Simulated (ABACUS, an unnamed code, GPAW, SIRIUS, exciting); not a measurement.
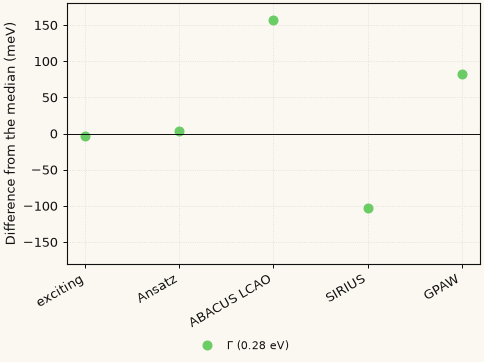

Lowest conduction level at Γ, counted from the valence-band top at Γ, for zincblende GaAs, space group F-43m, 2 atoms in the primitive cell; cubic a = 5.654 Å. Five programs ran LDA (no spin polarisation, no spin-orbit coupling) on the same cell and 7×7×7 k mesh. The plot shows each result less the median of the plane-wave and all-electron runs, which the legend gives.

### How well do the programs agree?

The plane-wave and all-electron programs (unnamed code, SIRIUS, GPAW and exciting) agree within 185 meV at this point; their potentials differ as well, also in the shells treated as valence. ABACUS LCAO departs by +157 meV (at Γ).

```
    program          kind  valence electrons  Γ (eV)
   exciting  all-electron                  –   0.276
    unnamed   plane waves                 28   0.282
ABACUS LCAO   local basis                 28   0.436
     SIRIUS   plane waves                 28   0.176
       GPAW   plane waves                  8   0.361
```

Settings. all-electron LAPW+lo, shipped species files, valence relativity iora*, Gaussian smearing of 0.005 eV (exciting). Unnamed-code PAW, 420 eV cutoff, fixed occupations (unnamed code). PseudoDojo NC SR 0.4.1 LDA standard, DZP LCAO (the cutoffs set its grid) basis, Fermi-Dirac smearing of 0.05 eV (ABACUS). PseudoDojo 0.4.1 PBE standard (scalar relativistic), 1152 eV cutoff, Fermi-Dirac smearing of 0.05 eV (SIRIUS). the program's PAW data sets (release 1.2.1) made for this functional, 450 eV cutoff, Fermi-Dirac smearing of 0.05 eV (GPAW).

Spin-orbit coupling is left out, which matters for As. LDA, GGA and most meta-GGA functionals understate gaps. The unnamed code: the PAW data sets were made with another functional. SIRIUS: the potentials were made for another functional. GPAW: the potentials hold the d shell of Ga in the core, which widens gaps. ABACUS LCAO: the atomic orbitals were generated for these runs and aren't a published set. ABACUS LCAO: the basis of atomic orbitals isn't converged, which shifts gaps and empty levels.

Wall times with 2 atoms in the input: LDA elastic-constant run in the unnamed code, 6 s on 2 threads. The hosts were shared, and the unnamed code was a development build.
